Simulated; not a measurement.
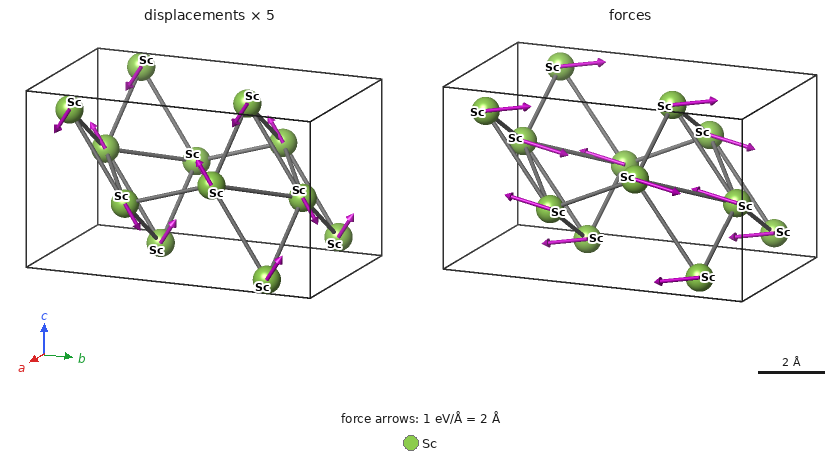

Left: a symmetric starting cell of Sc (made from another compound by putting Sc in place of Ga), with purple arrows for the displacements applied to it (without the part that the change of the cell carries along). Right: the displaced structure with the computed forces. Besides, the cell is strained by +5.3 % along b, +4.2 % along a, +3.3 % along c (volume +13.3 %). Style: ball-and-stick. Shown: the conventional cell (2 times the calculation's cell), slightly off an axis. Lengths and directions refer to the drawn axes.

Level of theory: DFT PBEsol, scalar-relativistic, plane waves, PAW. Set-up: plane-wave cutoff 420 eV; k-point mesh 8 × 8 × 8; occupations gaussian; smearing width 0.1 eV; no spin polarisation.

> How do the forces relate to the distortion?

Atoms are displaced by 0.19 Å relative to the cell. No relaxation follows. The starting cell wasn't computed here and needn't be at equilibrium, so the pressure needn't be due to the change alone. The pressure is −7.1 GPa (not all of it need come from the change, since the unchanged cell can be under pressure at this level too). The principal stresses (compression positive) are −5.8 GPa along b, −7.0 GPa along a, −8.6 GPa along c. The largest forces, 0.78 eV/Å, act on 4 Sc atoms of the calculation's cell. The forces point partly back along the displacements (cosine −0.69). Near-neighbour distances before and after: Sc–Sc 3.455 → 3.816 Å, Sc–Sc 3.345 → 3.594 Å, Sc–Sc 3.012 → 3.084 Å, Sc–Sc 3.382 → 3.343 Å. The space group stays Cmce (No. 64).

Run time: the PBEsol single point behind this (4 atoms in its input) took 25 s (wall time) on one thread (processor not recorded). The program was a development build.
